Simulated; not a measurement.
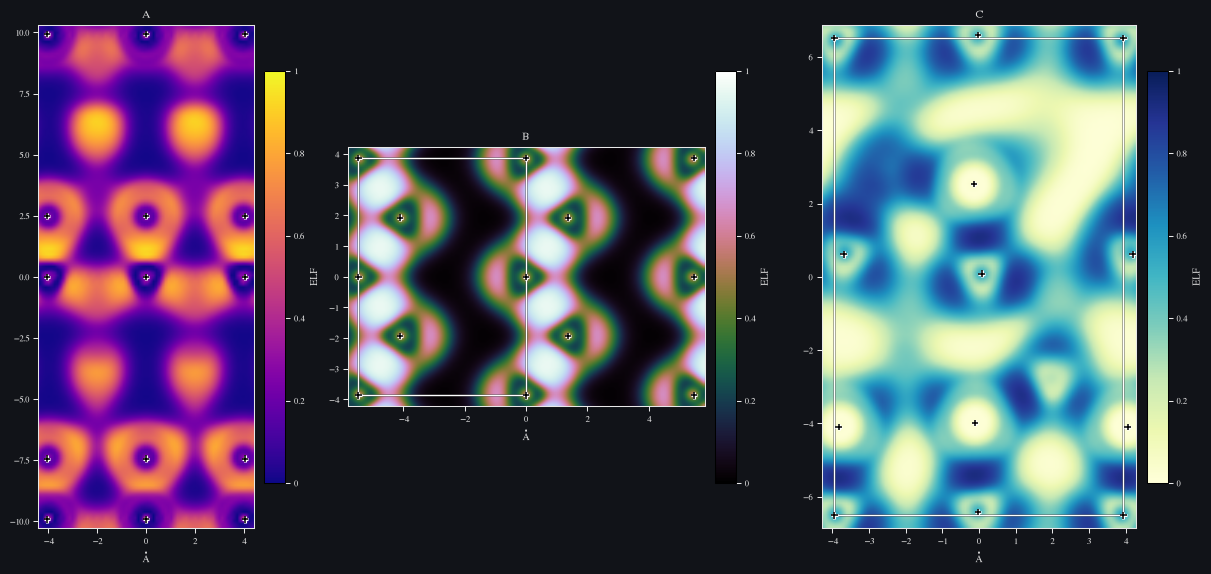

The ELF of 3 systems, each on a plane through atoms (crosses mark nuclei in the plane).

Computed with DFT PBE, scalar-relativistic, plane waves, PAW.

System 1: Si8Ge7 (cell with a defect), the (110) plane of the calculation cell. 

```
Si Ge
1.0
     3.94297    0.00000   -6.50999
     3.94297    0.00000    6.50999
    -3.94297   -6.82942    0.00000
Si Ge
8 7
Direct
  0.72095 0.61964 0.34059
  0.28950 0.09367 0.38317
  0.74151 0.62700 0.84431
  0.21731 0.10279 0.84431
  0.74035 0.07221 0.11876
  0.04655 0.37841 0.11876
  0.57892 0.03103 0.60995
  0.15342 0.52202 0.67544
  0.91559 0.44430 0.35989
  0.90161 0.41222 0.82059
  0.40837 0.91898 0.82059
  0.87592 0.85001 0.18738
  0.33736 0.31145 0.18738
  0.80833 0.85605 0.66438
  0.34782 0.34336 0.69118
```

System 2: Si, the (101) plane of the conventional cell. Space group Fd-3m.

```
Si
1.0
     5.46968    0.00000    0.00000
     0.00000    5.46968    0.00000
     0.00000    0.00000    5.46968
Si
8
Direct
  0.25000 0.25000 0.25000
  0.75000 0.75000 0.25000
  0.75000 0.25000 0.75000
  0.25000 0.75000 0.75000
  0.00000 0.00000 0.00000
  0.50000 0.50000 0.00000
  0.50000 0.00000 0.50000
  0.00000 0.50000 0.50000
```

System 3: AlGaAs2, the (100) plane of the conventional cell. Space group R3m; a structure from a database of computed crystals, not necessarily the ambient phase.

```yaml
crystal:
  lattice:
    - [4.05718, 0.00000, 0.00000]
    - [-2.02859, 3.51362, 0.00000]
    - [0.00000, 0.00000, 19.87172]
  atoms:
    - { symbol: Al, position: [0.66667, 0.33333, 0.33307] }
    - { symbol: Al, position: [0.33333, 0.66667, 0.66640] }
    - { symbol: Al, position: [0.00000, 0.00000, 0.99973] }
    - { symbol: Ga, position: [0.33333, 0.66667, 0.16683] }
    - { symbol: Ga, position: [0.00000, 0.00000, 0.50017] }
    - { symbol: Ga, position: [0.66667, 0.33333, 0.83350] }
    - { symbol: As, position: [0.00000, 0.00000, 0.12464] }
    - { symbol: As, position: [0.66667, 0.33333, 0.45797] }
    - { symbol: As, position: [0.33333, 0.66667, 0.79131] }
    - { symbol: As, position: [0.33333, 0.66667, 0.29213] }
    - { symbol: As, position: [0.00000, 0.00000, 0.62546] }
    - { symbol: As, position: [0.66667, 0.33333, 0.95879] }
```

Q: Which map belongs to which system?

A: Panel A is system 3, AlGaAs2: the plane holds Al, Ga and As. Al–As (2.48 Å): the ELF peaks at about 0.90 between the atoms (a covalent bond). Panel B is system 2, Si: the plane holds Si. Si–Si (2.37 Å): the ELF peaks at about 0.95 between the atoms, as expected for a shared electron pair. Panel C is system 1, Si8Ge7: the plane holds Si and Ge. Si–Ge (2.41 Å): the ELF peaks at about 0.90 between the atoms, as expected for a covalent bond.

Wall time of the runs: PBE single point (2 atoms), 23 s on one thread; PBE cell relaxation (4 atoms), 58 s on 4 threads; PBE relaxation (15 atoms), 4 min on 4 threads. They ran on Arm Neoverse V2. Launch command of the longest: `dft run input.yaml --threads 4 --pin off --max-ram 9216MiB --backend cpu --events-out ev --progress --plain --runs-dir out`. The times give a sense of scale, and aren't a controlled comparison. The hosts were shared with other jobs. The program was a development build.
